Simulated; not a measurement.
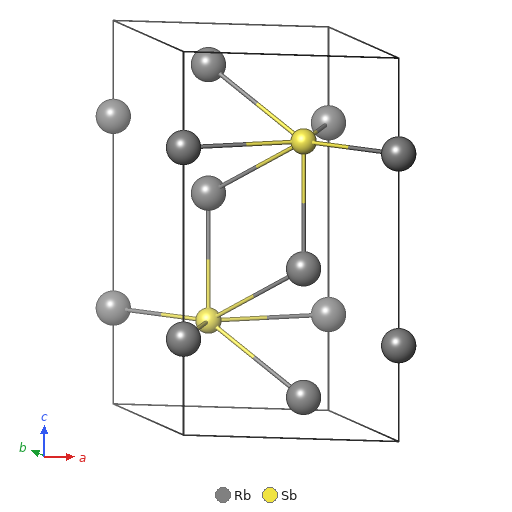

System: Rb₃Sb, space group P6_3/mmc (No. 194). The picture shows the conventional cell.

The given structure:
```cif
data_structure
_symmetry_space_group_name_H-M 'P 1'
_symmetry_Int_Tables_number 1
_cell_length_a 6.3752
_cell_length_b 6.3752
_cell_length_c 11.2666
_cell_angle_alpha 90.000
_cell_angle_beta 90.000
_cell_angle_gamma 120.000
_cell_volume 396.56
loop_
_atom_site_label
_atom_site_type_symbol
_atom_site_fract_x
_atom_site_fract_y
_atom_site_fract_z
_atom_site_occupancy
Rb1 Rb 0.00000 0.00000 0.25000 1
Rb2 Rb 0.00000 0.00000 0.75000 1
Rb3 Rb 0.33333 0.66667 0.58234 1
Rb4 Rb 0.66667 0.33333 0.08234 1
Rb5 Rb 0.66667 0.33333 0.41766 1
Rb6 Rb 0.33333 0.66667 0.91766 1
Sb1 Sb 0.33333 0.66667 0.25000 1
Sb2 Sb 0.66667 0.33333 0.75000 1
```

How it was computed, with an electronic-structure code: volume and cell lengths of one structure relaxed by several density functionals; plane waves with PAW datasets, Γ-centred k mesh. All runs: no spin polarisation.

occupations Gaussian; smearing width 0.01 eV.

The space group named is that of the starting cell.

Describe the result: the volume by functional. The cases: LDA; PBE+D3(BJ); PBE.

LDA gives 44.38 Å³/atom, PBE+D3(BJ) 47.83 Å³/atom and PBE 50.77 Å³/atom.

```tsv
functional	volume (Å³/atom)	gap on the k mesh (eV)
LDA	44.38	0.051
PBE+D3(BJ)	47.83	0.141
PBE	50.77	0.081
```

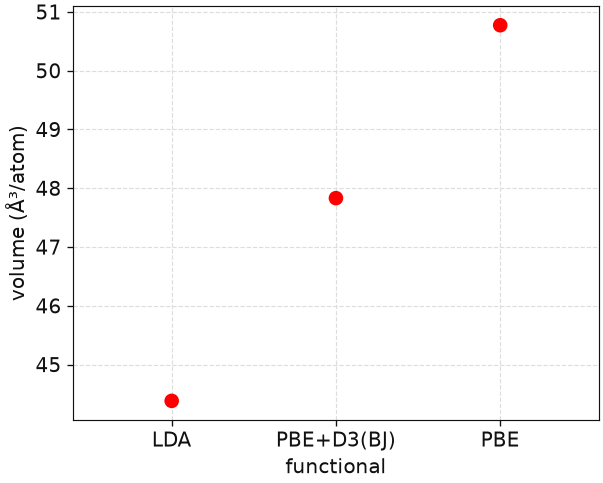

Limits of the calculation: a crossing between the sampled k points may be missed.

Wall-clock times with 8 atoms in the input, where recorded: PBE cell relaxation, 63 s; PBE+D3(BJ) cell relaxation, 75 s; LDA cell relaxation, 80 s. They ran on 2 threads of Arm Neoverse V1. Launch command: `dft run input.yaml --threads 2 --pin off --max-ram 5120MiB --backend cpu --events-out ev --progress --plain --runs-dir out`. The times give a sense of scale, and aren't a controlled comparison. The hosts were shared, and the program was a development build.
